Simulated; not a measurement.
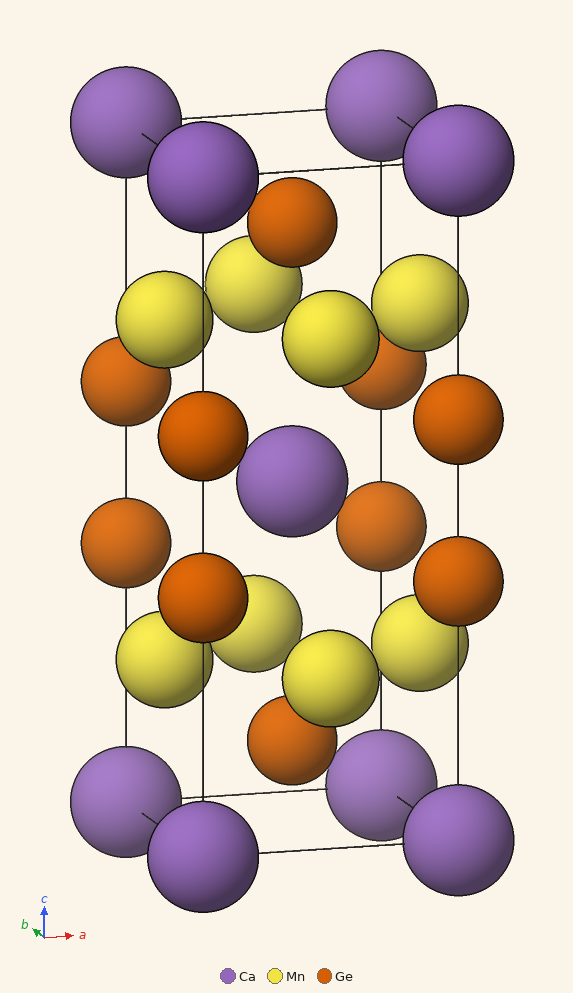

The figure gives a spheres-only picture of the atoms, viewed slightly off an axis. The frame is the conventional unit cell; atoms at its boundary are shown with their periodic copies.

### Work out the formula from the picture.

CaMn₂Ge₂. The cell holds 2 Ca, 4 Mn, 4 Ge, counting shared atoms by their share.

### Which of the Bravais lattices applies?

Body-centred tetragonal.

### Which known structure type is this?

ThCr₂Si₂ type.

The cell started as a structure as deposited in the Crystallography Open Database. Earlier steps of the study may have refined or changed the cell and positions. The program was used for an electronic-structure calculation on it.

At this level of theory the cell isn't at rest (stretched, at -6 GPa and force components up to 0.8 eV/Å), so its distances can differ from those at equilibrium, the more so the softer the solid.

Time and hardware: the PBE single point behind this (5 atoms in its input) needed 2.3 min (wall time) on one thread of Arm Neoverse V2, with a peak memory of 1.1 GiB. The host was shared, and the program was a development build.
